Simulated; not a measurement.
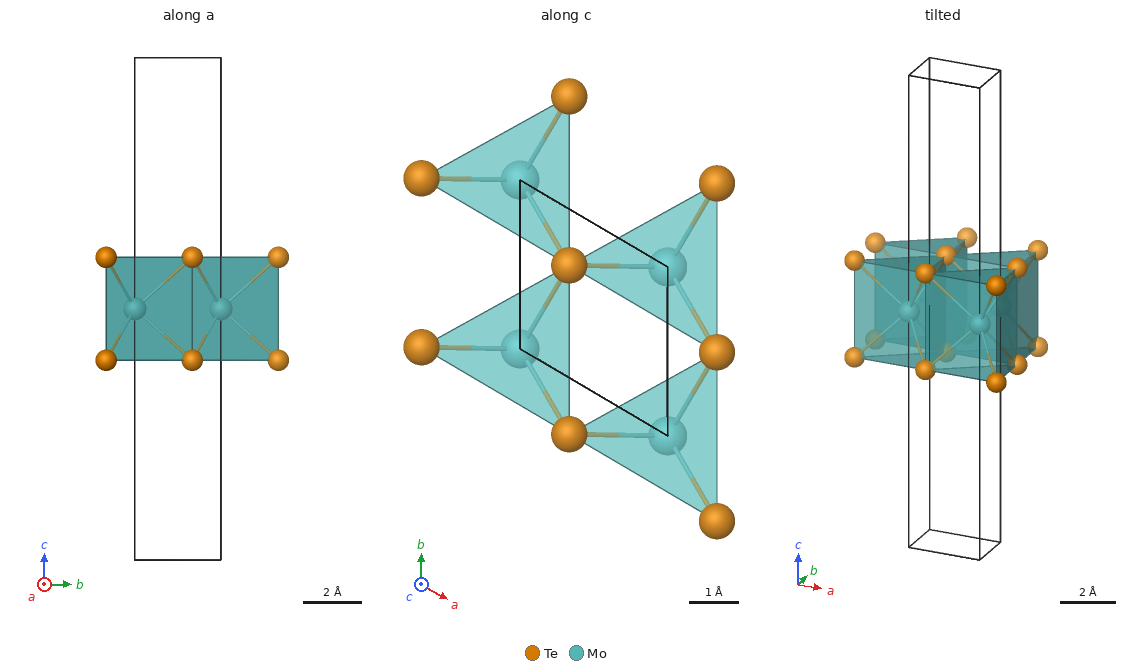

The crystal in a polyhedral representation, seen along the a axis, along the c axis and slightly off an axis. The frame is the simulation cell; atoms at its boundary are shown with their periodic copies. A few atoms beyond the faces are included. Cell: a = 3.536 Å, b = 3.484 Å, c = 17.520 Å, α = 90.00°, β = 90.00°, γ = 120.49°.

The formula is Te2Mo. In the cell are 2 Te, 1 Mo, which makes 1 formula unit. The polyhedra are MoTe6 trigonal prisms; they share edges. Around each Te lie three Mo in a trigonal pyramidal arrangement at about 2.7 Å. Mo is coordinated by six Te in a trigonal prismatic arrangement at about 2.7 Å. The bonds build Te2Mo layers parallel to (001).

It derives from a structure listed in the Materials Project. The cell was then strained or its atoms displaced on purpose. It was run through an electronic-structure code as a DFT input.

Time and hardware: the LDA single point behind this (3 atoms in its input) took 2.4 min (wall time) on one thread of AMD EPYC (Zen 3), with a peak memory of 0.6 GiB. The host was shared with other jobs. The program was a development build.
